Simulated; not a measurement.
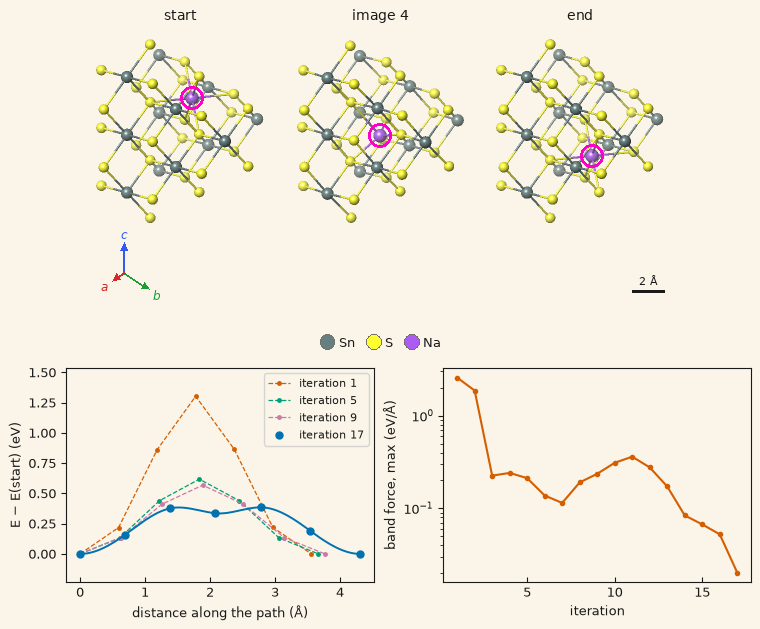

A nudged-elastic-band calculation for a defect cell of composition NaSn$_{4}$S$_{8}$ (cell charge +1) (13 atoms in the cell). Images are numbered from 0 (start) to 6 (end). The plot follows the band through its iterations. The picture is a ball-and-stick view of the atoms within 6.1 Å of the middle of the path, seen slightly off an axis. The moving atom is ringed, with any periodic copies. Bonds to atoms that aren't drawn are left out.

All numbers below come from DFT PBE, scalar-relativistic, plane waves, PAW.

Input
```yaml
crystal:
  lattice:
    - [0.0, 0.0, -6.8276761257]
    - [3.7031249136, -6.4140004972, 0.0]
    - [-7.4062498272, 0.0, 0.0]
  atoms:
    - { symbol: Sn, position: [0.0001014853, 0.5000135774, 0.499954555] }
    - { symbol: Sn, position: [-0.0001602934, 5.84882e-05, 0.5000405783] }
    - { symbol: Sn, position: [-1.00291e-05, 0.4999769296, 8.9019e-06] }
    - { symbol: Sn, position: [2.16801e-05, 9.148e-06, 8.121e-07] }
    - { symbol: S, position: [0.7836234777, 0.166807303, 0.3334785427] }
    - { symbol: S, position: [0.7883304323, 0.6666562385, 0.333332451] }
    - { symbol: S, position: [0.7835600397, 0.1667573226, 0.8333194439] }
    - { symbol: S, position: [0.7837106032, 0.666462815, 0.8332019442] }
    - { symbol: S, position: [0.2164309712, 0.3334545359, 0.1666990181] }
    - { symbol: S, position: [0.21627708, 0.8332582171, 0.1668181372] }
    - { symbol: S, position: [0.2116116173, 0.3333241854, 0.6666658546] }
    - { symbol: S, position: [0.2163426224, 0.8333096781, 0.6664855449] }
    - { symbol: Na, position: [0.5000515529, -0.0007406795, -7.29069e-05] }
total_charge: 1
basis:
  ecutwfc: 420
  xc_grid: 2
kpoints:
  mp_grid: { grid: [2, 2, 2], shift: [0.0, 0.0, 0.0] }
hamiltonian:
  xc: pbe
scf:
  occupations: { method: gaussian, width: 0.02 }
output:
  forces: true
neb:
  images: 5
  f_tol: 0.05
  max_iterations: 70
  order_check: false
  final_atoms:
    - { symbol: Sn, position: [-1.00291e-05, 0.4999769296, 0.5000089019] }
    - { symbol: Sn, position: [2.16801e-05, 9.148e-06, 0.5000008121] }
    - { symbol: Sn, position: [0.0001014853, 0.5000135774, -4.5445e-05] }
    - { symbol: Sn, position: [-0.0001602934, 5.84882e-05, 4.05783e-05] }
    - { symbol: S, position: [0.7835600397, 0.1667573226, 0.3333194439] }
    - { symbol: S, position: [0.7837106032, 0.666462815, 0.3332019442] }
    - { symbol: S, position: [0.7836234777, 0.166807303, 0.8334785427] }
    - { symbol: S, position: [0.7883304323, 0.6666562385, 0.833332451] }
    - { symbol: S, position: [0.2116116173, 0.3333241854, 0.1666658546] }
    - { symbol: S, position: [0.2163426224, 0.8333096781, 0.1664855449] }
    - { symbol: S, position: [0.2164309712, 0.3334545359, 0.6666990181] }
    - { symbol: S, position: [0.21627708, 0.8332582171, 0.6668181372] }
    - { symbol: Na, position: [0.5000515529, -0.0007406795, -0.5000729069] }
```

Run as
```bash
dft run input.yaml --threads 4 --pin off --max-ram 10240MiB --backend cpu --events-out ev --progress --plain --runs-dir out
```

Did the band converge, and can the barrier be trusted?

Answer. The run is converged, with reservations. The band converged in 17 iterations. The largest component of the band force went from 2.6 to 0.02 eV/Å. The climbing image converged on the top of the path. Its curvatures weren't checked. The first iteration put the highest image at 1.30 eV. The two ends have the same energy, and the highest point, image 4, lies 0.39 eV above the start. The profile has 2 maxima (images 2, 4) with a dip at image 3 (+0.34 eV), so the process runs in steps.

Limits of the set-up: the periodic images lie only 6.8 Å apart, so the values are limited by the cell's size; the cell is charged, on a uniform background, and energies carry no finite-size correction.

A run of the PBE path search behind this (13 atoms in its input) took 2.5 min of wall time on 4 threads of Intel Xeon 6975P-C (Granite Rapids), with a peak memory of 1.7 GiB. The host was shared, so the time is rough. The program was a development build.
